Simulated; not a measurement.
A periodic structure is given below.

```xyz
4
Lattice="3.7709 0.0000 0.0000 0.0000 3.7709 0.0000 0.0000 0.0000 5.8662" Properties=species:S:1:pos:R:3 pbc="T T T"
Ga    0.0000    0.0000    0.0000
P     0.0000    1.8855    1.4666
Ga    1.8855    1.8855    2.9331
P     1.8855    0.0000    4.3997
```

> Before looking at a picture, describe the arrangement of atoms.

The stoichiometry is GaP. It belongs to space group I-4m2 (No. 119) and has a body-centred tetragonal lattice. The cell comprises 2 formula units: 2 Ga, 2 P. The polyhedra are GaP4 tetrahedra; they share corners. The neighbours of Ga are four P in a tetrahedral arrangement at 2.39 Å. The neighbours of P are four Ga in a tetrahedral arrangement at 2.39 Å. The bonds build a three-dimensional framework.

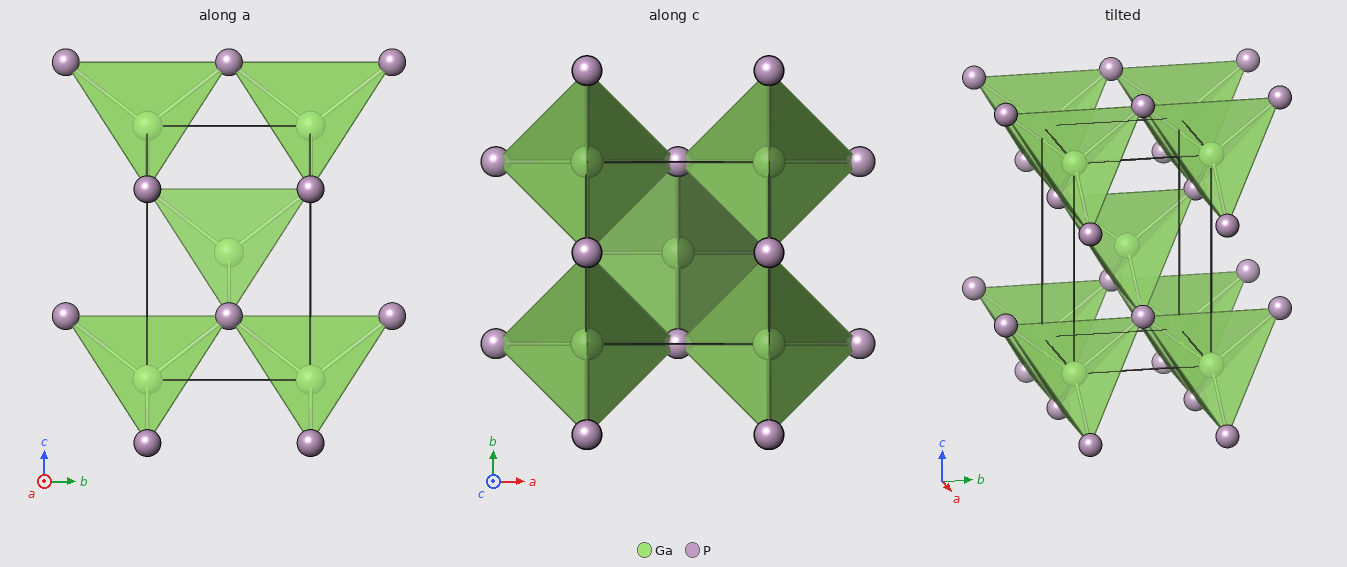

Polyhedral representation of a periodic structure, projected along the a axis, along the c axis and slightly off an axis. One conventional unit cell is framed, with atoms on its boundary repeated. Some neighbours outside the box are added. Colours: gallium green, phosphorus pink.

The structure comes from a structure as deposited in the Crystallography Open Database. The cell was then strained or its atoms displaced on purpose. It went into a calculation with the program.

Cost: the PBE single point behind this (2 atoms in its input) took 6.9 s (wall time) on one thread of Intel Xeon Platinum 8259CL (Skylake/Cascade Lake), with a peak memory of 0.46 GiB. Launch command: `dft run input.yaml --threads 1 --pin off --max-ram 2560MiB --backend cpu --events-out ev --progress --plain --runs-dir out`. The host was shared with other jobs. The program was a development build.
